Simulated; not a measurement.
AlRh. A set of calculations on one system.

Space group Pm-3m. The cell comes from a database of computed structures, not from a measurement.

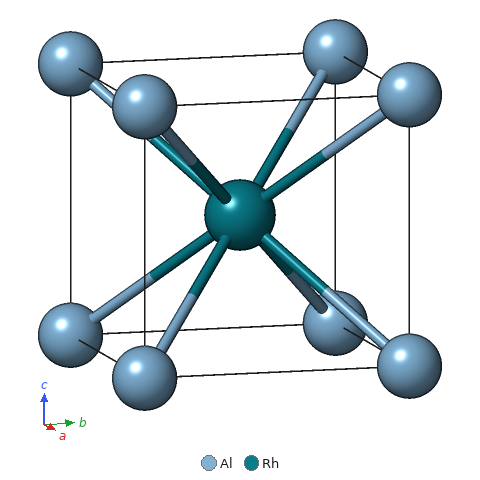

The conventional cell.

Input

```
crystal:
  lattice:
    - [2.97732247, 0.0, 0.0]
    - [0.0, 2.97732247, 0.0]
    - [0.0, 0.0, 2.97732247]
  atoms:
    - { symbol: Al, position: [0.0, 0.0, 0.0] }
    - { symbol: Rh, position: [0.5, 0.5, 0.5] }
basis:
  ecutwfc: 500
  fft_grid_basis: typed
kpoints:
  mp_grid: { grid: [12, 12, 12] }
hamiltonian:
  xc: r2scan
  pseudopotentials: { kind: paw }
scf:
  occupations: { method: gaussian, width: 0.05 }
output:
  forces: true
  stress: true
  eigenvalues: true
  bader: true
  write_density: true
  volumetric_format: npy
  elf: true
```

Command:

```sh
dft run input.yaml --threads 1 --pin off --max-ram 2560MiB --backend cpu --events-out ev --progress --plain --runs-dir out
```

The picture shows the conventional cell (a = 2.98 Å, b = 2.98 Å, c = 2.98 Å, α = 90.00°, β = 90.00°, γ = 90.00°).

The calculation used an electronic-structure code, DFT r2SCAN, scalar-relativistic, plane waves, PAW.

Core electrons are frozen (PAW), so the maps are meaningful between the atoms, not at the nuclei.

## 1. Bonding charge

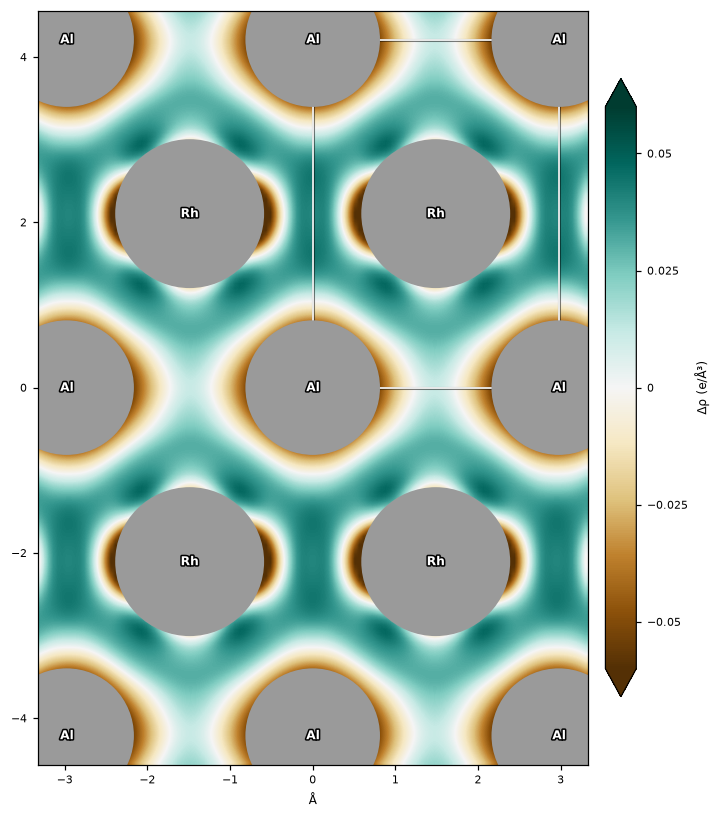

Bonding charge density, ρ(crystal) − Σ ρ(neutral atoms): a map on the (110) plane of the conventional cell, with grey discs over the atomic cores. Cores are masked to 0.8 Å (Al) and 0.9 Å (Rh).

Describe the bonding charge.

Al–Rh (2.58 Å): Δρ is +0.03 e/Å³ at the midpoint.
Al–Al (2.98 Å): Δρ is +0.011 e/Å³ at the midpoint.
Rh–Rh (2.98 Å): Δρ is +0.04 e/Å³ at the midpoint.
Over the whole cell, outside the masked cores, the largest gain, 0.05 e/Å³, lies 1.5 Å from a rhodium nucleus and 1.7 Å from an aluminium one, and the largest loss lies at the edge of the masked core of Rh.
The rearranged charge, half the integral of |Δρ|, is about 0.23 e an atom.
Bader charges: Al +2.10 and Rh −2.10 e. Among metals such charges hang on how the charge between the atoms is shared out.

## 2. Taking out a sublattice

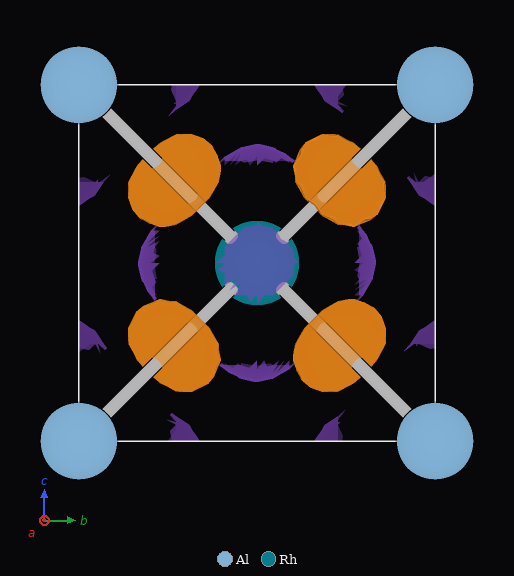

Density of the crystal less the densities of its Al sublattice and of the rest (Rh), each computed alone with the atoms in place (the rest without spin, the Al sublattice without): orange surfaces at +0.03 and purple ones at −0.03 e/Å³, in the conventional cell seen along the a axis (the regions close to the nuclei are left out). Cores are masked to 0.8 Å (Al) and 0.9 Å (Rh).

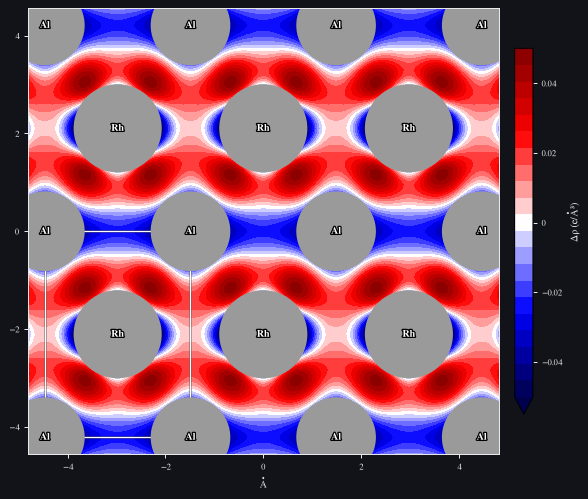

Also shown: a map on the (011) plane of the conventional cell, with grey discs over the atomic cores.

Which way does charge flow, and where does it go?

Over the whole cell, outside the masked cores, the largest gain, 0.04 e/Å³, lies 1.2 Å from a rhodium nucleus and 1.4 Å from an aluminium one, and the largest loss lies at the edge of the masked core of Rh. About 0.3 e is rearranged for each Al atom. By Bader's partition Al carries +2.10 e, so it gives electrons to the rest. Among metals such charges hang on how the charge between the atoms is shared out.

How much energy binds the Al sublattice to the rest, with both frozen?

E(crystal) − E(Al sublattice) − E(rest) is −5.4 eV for each Al atom (negative: bound). The references are the frozen sublattices, not the elements, so this isn't a formation energy. A moment in a sublattice run without spin would make it less negative.

## 3. Change of volume

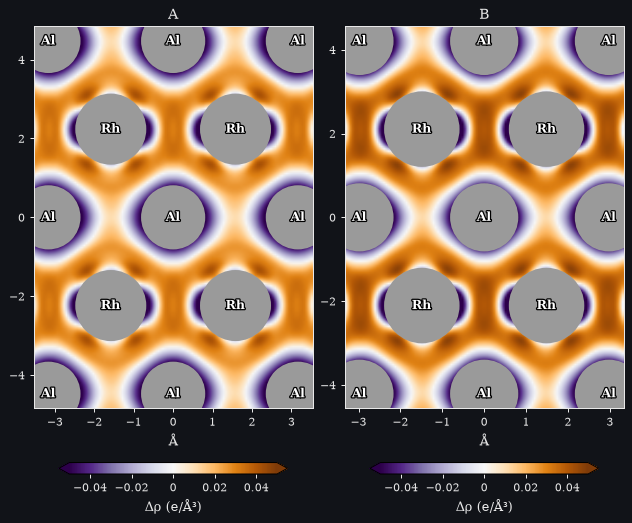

AlRh: deformation density on the (11̄0) plane of the conventional cell at two volumes, with the same fractional coordinates and one colour scale. Grey discs cover the cores.

Which panel is the larger cell, by how much, and what changes?

A is the larger cell: A has 120 % of the volume of B. From B to A, Al–Rh goes from 2.58 to 2.74 Å, and Δρ at its midpoint from +0.034 to +0.028 e/Å³. From B to A, Rh–Rh goes from 2.98 to 3.16 Å, and Δρ at its midpoint from +0.04 to +0.03 e/Å³. The pressure is 0 GPa in B and −26 GPa in A. The rearranged charge is 0.23 e an atom in B and 0.23 e in A.

## 4. Putting it together

The two pressures give a mean stiffness −ΔP/Δln V of about 141 GPa over this range, with the atoms held at their fractional positions.

Run times: 23 s (base cell), 9.8 s (the rest), 6.9 s (sublattice Al) and 32 s (scaled cell), on 1 thread of Arm Neoverse N1, on a shared host.
